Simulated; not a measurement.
NaYSe2. A set of calculations on one system.

Space group R-3m. The cell comes from a database of computed structures, not from a measurement.

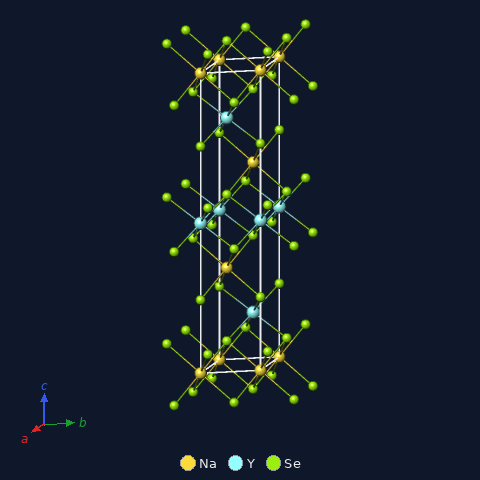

The conventional cell.

Input

```
crystal:
  lattice:
    - [2.0618573893, 1.1904139188, 6.92215922]
    - [-2.0618573893, 1.1904139188, 6.92215922]
    - [0.0, -2.3808278375, 6.92215922]
  atoms:
    - { symbol: Na, position: [0.0, 0.0, 0.0] }
    - { symbol: "Y", position: [0.5, 0.5, 0.5] }
    - { symbol: Se, position: [0.75596038, 0.75596038, 0.75596038] }
    - { symbol: Se, position: [0.24403962, 0.24403962, 0.24403962] }
basis:
  ecutwfc: 420
  fft_grid_basis: typed
kpoints:
  mp_grid: { grid: [9, 9, 9] }
hamiltonian:
  xc: pbe
scf:
  occupations: { method: gaussian, width: 0.05 }
output:
  forces: true
  stress: true
  eigenvalues: true
  bader: true
  write_density: true
  volumetric_format: npy
  elf: true
```

Launched as:

```sh
dft run input.yaml --threads 1 --pin off --max-ram 2560MiB --backend cpu --events-out ev --progress --plain --runs-dir out
```

The picture shows the conventional cell (a = 4.12 Å, b = 4.12 Å, c = 20.77 Å, α = 90.00°, β = 90.00°, γ = 120.00°).

Computed with DFT PBE, scalar-relativistic, plane waves, PAW.

Core electrons are frozen (PAW), so the maps are meaningful between the atoms, not at the nuclei.

## 1. Bonding charge

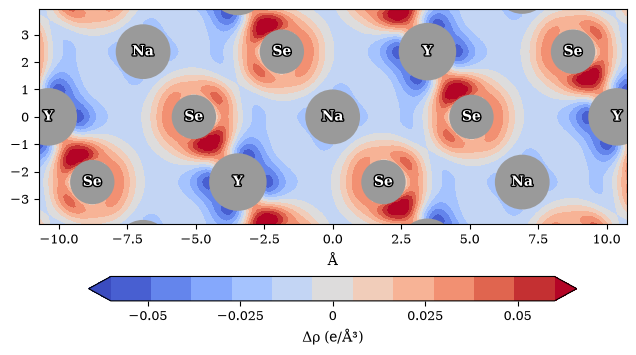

Density of the crystal less the sum of free-atom densities: a map on the (110) plane of the conventional cell, with grey discs over the atomic cores. Cores are masked to 1.0 Å (Na), 1.0 Å (Y) and 0.8 Å (Se).

Question: Read the map: where is density gained and where lost?

Answer: Se–Y (2.87 Å): Δρ is +0.06 e/Å³ at the midpoint. Na–Se (3.02 Å): Δρ is +0.009 e/Å³ at the midpoint, so little or no bond charge builds up halfway. Over the whole cell, outside the masked cores, the largest gain, 0.08 e/Å³, lies 1.1 Å from a selenium nucleus and 1.8 Å from an yttrium one, and the largest loss lies at the edge of the masked core of Y. The rearranged charge, half the integral of |Δρ|, is about 0.22 e an atom. Bader charges: Na +0.84, Y +1.88 and Se −1.36 e.

## 2. Moving an atom

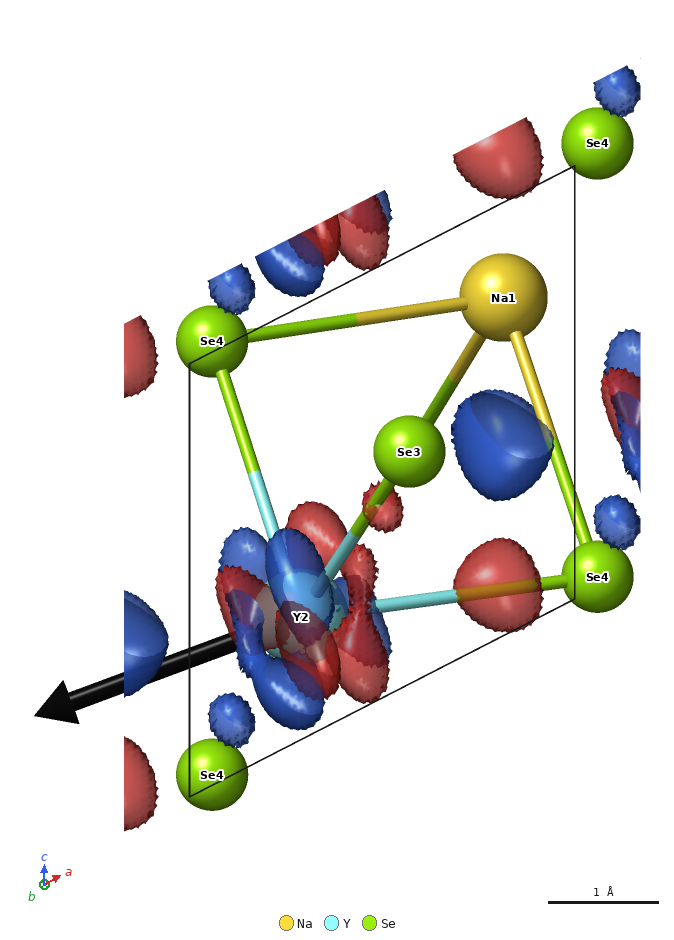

Y2 was moved by 0.10 Å roughly along [−1 1 0] in the axes of the cell drawn (arrow, not to scale). Change of the density less the rigid motion of the neutral atom's own density: blue surfaces at +0.008 and red ones at −0.008 e/Å³, in the cell of the calculation (origin moved) seen along the b axis.

Question: Describe the electronic response.

Answer: About 0.07 e is rearranged in the cell. Outside the cores the largest gain lies at the edge of the masked core of Se, and the largest loss, 0.012 e/Å³, lies 1.0 Å from a selenium nucleus.

Question: What restoring force does the calculation give for this move?

Answer: The force on it changes by 0.45 eV/Å along the move, against it: a stiffness of about 4.5 eV/Å² for this sublattice shift.

## 3. Doping

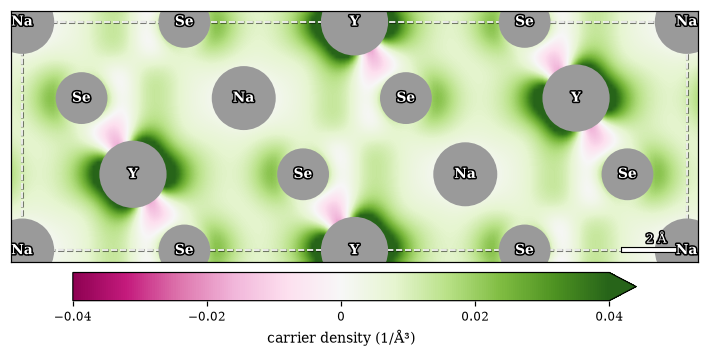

Where the extra electron sits when 0.2 electron is added to the 4-atom cell of the calculation (uniform compensating background, atoms fixed); the change of density for each carrier, counted positive where the carrier is: a map on the (110) plane of the conventional cell, with grey discs over the atomic cores. Cores are masked to 1.0 Å (Na), 1.0 Å (Y) and 0.8 Å (Se).

Question: Where does the doped charge go?

Answer: Summed over atomic cells sized by the Bader volumes, the added electron divides as Se about 70 %, Y about 25 % and Na little; the most favoured element is Y, which fills 15 % of the volume.
Over the whole cell, outside the cores, it is densest at the edge of the masked core of Y.
The counter-flow of charge adds up to under 0.1 e for each carrier.
These are shares of the net change, screening included; the states that take the carrier can be more concentrated.

Run times: 25 s (base cell), 65 s (moved atom) and 24 s (electron), on 1 thread of Intel(R) Xeon(R) 6975P-C (Granite Rapids), with other jobs on the host.
